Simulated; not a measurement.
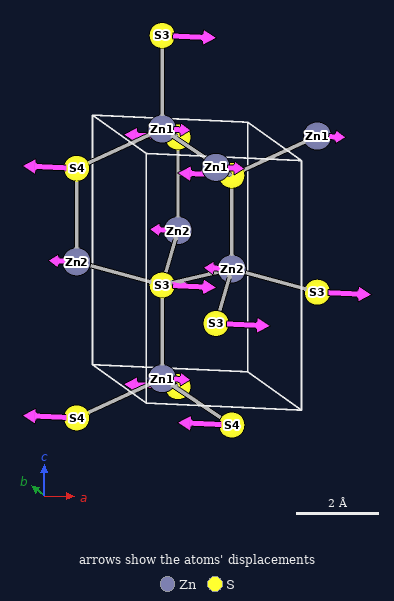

One vibrational mode of solid ZnS at the zone centre. The pink arrows are the displacements of the atoms (eigenvector over the root of the mass), of arbitrary overall length and sign. A ball-and-stick model of the cell of the calculation, seen slightly off an axis.

Theory: DFT PBE, scalar-relativistic, plane waves, PAW. Settings: plane-wave cutoff 420 eV; k-point mesh 12 × 12 × 6; occupations fixed; no spin polarisation.

Frequencies are those without the non-analytic (LO–TO) term.

> What mode is this, and where does it lie in the spectrum?

This is the E₂ mode (doubly degenerate; one member of the set is drawn) at 268 cm⁻¹, optical level 5 of 6, counted from below, Raman-active by symmetry. All motion is along a; atoms of one kind move against one another, with no net shift of any sublattice; it stretches short S–Zn bonds (2.36 Å); the kinetic energy is shared as S 76 %, Zn 24 %.

Time and hardware: the PBE phonon run behind this took 14 min on one thread of Arm Neoverse V2, with a peak memory of 1.9 GiB. Command: `dft run input.yaml --threads 1 --pin off --max-ram 2560MiB --backend cpu --events-out ev --progress --plain --runs-dir out`. The host was shared, and the program was a development build.
